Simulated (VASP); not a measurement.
```
CELL_PARAMETERS angstrom
3.64389 0.00000 0.00000
-1.82195 3.15571 0.00000
0.00000 0.00000 5.72849
ATOMIC_POSITIONS crystal
Cd 0.33333 0.66667 0.99866
Cd 0.66667 0.33333 0.49866
O 0.33333 0.66667 0.38624
O 0.66667 0.33333 0.88624
```

Space group P6₃mc; a structure from a database of computed crystals, not necessarily the ambient phase; computed pressure about 4 GPa in this cell.

Method: Kohn-Sham DFT of a periodic cell, PBE, VASP PAW PBE potentials, recommended (VASP).

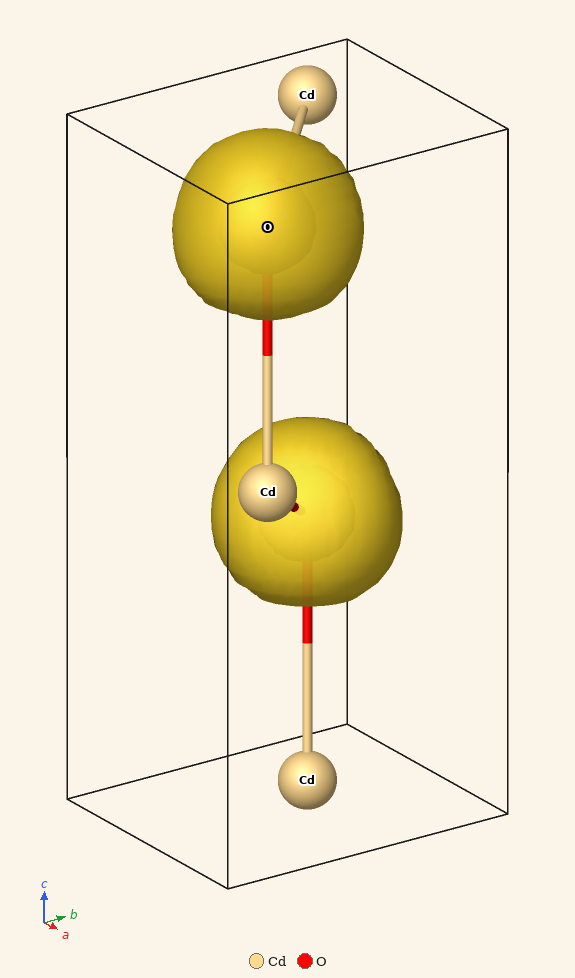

CdO. Isosurface of the electron localisation function at 0.75 (yellow), seen slightly off an axis. Only the valence region is drawn (cores and ρ < 0.01 e/Å³ removed). Sticks mark near contacts.

In a PAW calculation such maps are meaningful between the atoms, not at the nuclei.

> Identify the bonds, lone pairs and shells in this picture.

The ELF exceeds this value in two regions wrapped around O (the valence shell of each), counted in one cell of 4 atoms. Regions shared between cells count once.

Values along the shortest contacts:
Cd–O (2.20 Å): the ELF peaks at about 0.85 in the valence shell of O, 0.6 Å from its nucleus, and drops to about 0.15 between the two atoms: no localised pair shows between them.

Run time: the VASP run behind this (4 atoms in its input) took 20 s on one MPI rank of Intel Xeon 6975P-C (Granite Rapids). Launch command: `mpirun -np 1 vasp_std > vasp.out`. The host was shared, so the time is rough.
